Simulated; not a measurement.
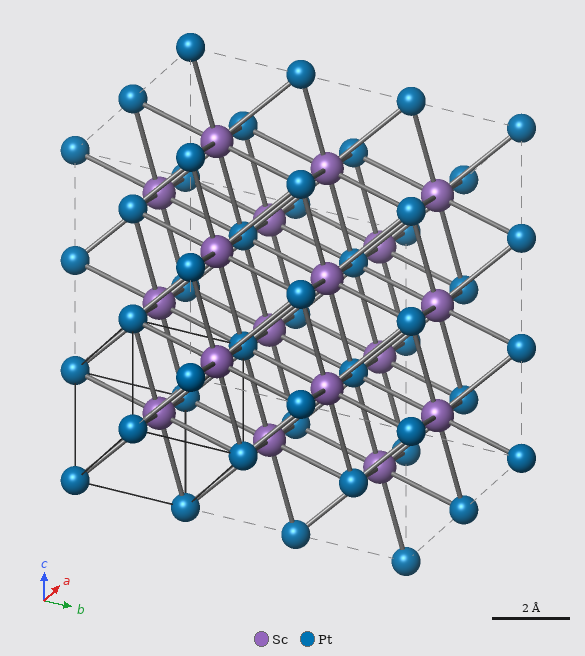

An orthographic ball-and-stick view of the structure, from a general direction. One simulation cell is drawn solid; the view covers 2×3×3 cells.

The calculation's input:
```yaml
crystal:
  lattice:
    - [3.2395715682, 0.0, 0.0]
    - [0.0, 3.2395715682, 0.0]
    - [0.0, 0.0, 3.2395715682]
  atoms:
    - { symbol: Sc, position: [0.5, 0.5, 0.5] }
    - { symbol: Pt, position: [0.0, 0.0, 0.0] }
basis:
  ecutwfc: 420
kpoints:
  mp_grid: { grid: [14, 14, 14] }
hamiltonian:
  xc: pbesol
scf:
  occupations: { method: fermi_dirac, width: 0.15 }
output:
  forces: true
  stress: true
  eigenvalues: true
elastic:
  mode: relaxed_ion
  amplitude: 0.005
```
Run as:
```sh
dft run input.yaml --threads 1 --pin off --max-ram 3072MiB --backend cpu --events-out ev --progress --plain --runs-dir out
```

Level of theory and settings: DFT PBEsol, scalar-relativistic, plane waves, PAW, a basis cut at 420 eV, 14×14×14 k-mesh, Fermi-Dirac smearing of 0.15 eV, no spin polarisation.

> Does it come out as a metal, or with a gap?

A metal: bands cross the Fermi level.

> What is the pressure at this volume?

The computed pressure is 3.0 GPa (compressed: it would expand).

It derives from a structure as deposited in the Crystallography Open Database. The cell was then strained or its atoms displaced on purpose. The program was used for an electronic-structure calculation on it.

The PBEsol elastic-constant run behind this (2 atoms in its input) took 29 s (wall time) on one thread of AMD EPYC 9R45 (Zen 5), with a peak memory of 0.61 GiB. The host was shared with other jobs. The program was a development build.
